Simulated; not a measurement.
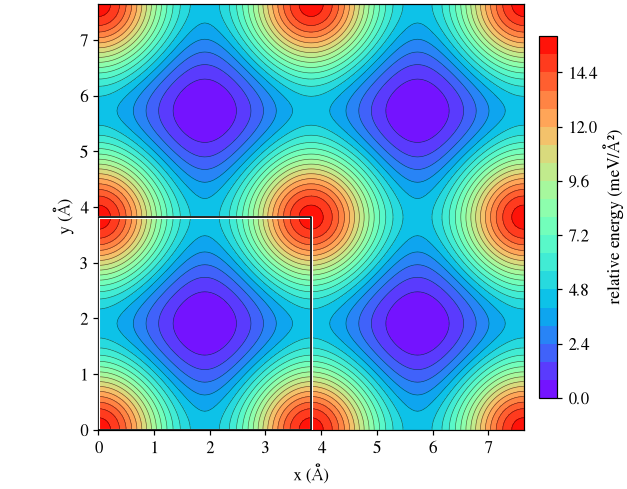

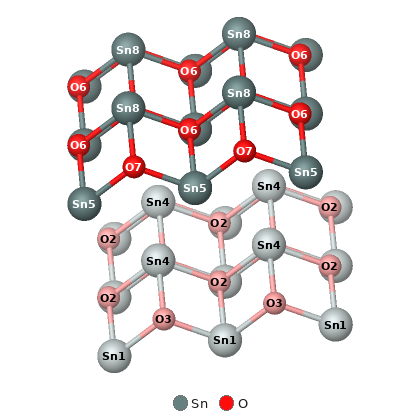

Energy landscape of a bilayer of two SnO sheets (8 atoms in the cell). The upper layer of a bilayer is slid over the lower one; relaxed at each slide: nothing; the origin of the map has Sn5 above Sn4; the distance between the facing planes is held at 3.80 Å. Places are given modulo a cell vector. The map is drawn in real space over the plane of the slide. Grid: 8 × 8 points; 15 points were computed and 49 follow by symmetry. All energies are given in meV/Å² relative to the lowest grid point. At a held distance the lowest stacking need not be the one that binds best once the distance relaxes. Method: DFT PBE+D3(BJ), scalar-relativistic, plane waves, PAW. Settings: cutoff 420 eV, k-mesh 7×7×1, gaussian smearing 0.05 eV, no spin polarisation.

In the figure: filled contours, the outline of one cell of the 2 × 2 shown. Between grid points the surface is interpolated. The second picture is the structure at the lowest point; the lower layer is drawn fainter.

**Summarise what can be read from the map.**

The lowest grid point is at (4/8, 4/8) of the cell vectors. It is the only kind of minimum in the scanned range. The highest grid point, (0/8, 0/8) of the cell vectors, lies 15.6 meV/Å² above the lowest. On the interpolated surface the easiest way out of the lowest well to its copy in the next cell or period passes a barrier of about 4.4 meV/Å². Facing atoms of the upper layer at the lowest point: Sn above Sn of a deeper plane, the O behind them above O; at the highest: Sn above Sn, the O behind them above O.

The values on the grid:

| second ↓, first → | 0/8 | 1/8 | 2/8 | 3/8 | 4/8 | 5/8 | 6/8 | 7/8 |
| --- | --- | --- | --- | --- | --- | --- | --- | --- |
| 7/8 | 13.7 | 12.1 | 8.3 | 5.0 | 3.6 | 5.0 | 8.3 | 12.1 |
| 6/8 | 9.6 | 8.3 | 5.6 | 3.0 | 2.0 | 3.0 | 5.6 | 8.3 |
| 5/8 | 5.8 | 5.0 | 3.0 | 1.3 | 0.6 | 1.3 | 3.0 | 5.0 |
| 4/8 | 4.4 | 3.6 | 2.0 | 0.6 | 0.0 | 0.6 | 2.0 | 3.6 |
| 3/8 | 5.8 | 5.0 | 3.0 | 1.3 | 0.6 | 1.3 | 3.0 | 5.0 |
| 2/8 | 9.6 | 8.3 | 5.6 | 3.0 | 2.0 | 3.0 | 5.6 | 8.3 |
| 1/8 | 13.7 | 12.1 | 8.3 | 5.0 | 3.6 | 5.0 | 8.3 | 12.1 |
| 0/8 | 15.6 | 13.7 | 9.6 | 5.8 | 4.4 | 5.8 | 9.6 | 13.7 |

Each point was launched as `dft run input.yaml --threads 2 --pin off --max-ram 6144MiB --backend cpu --events-out ev --progress --plain --runs-dir out`. The whole map (15 points run) took 5.1 min on 2 threads of Arm Neoverse V1, on a shared host.

PAW datasets: the set soft_1.
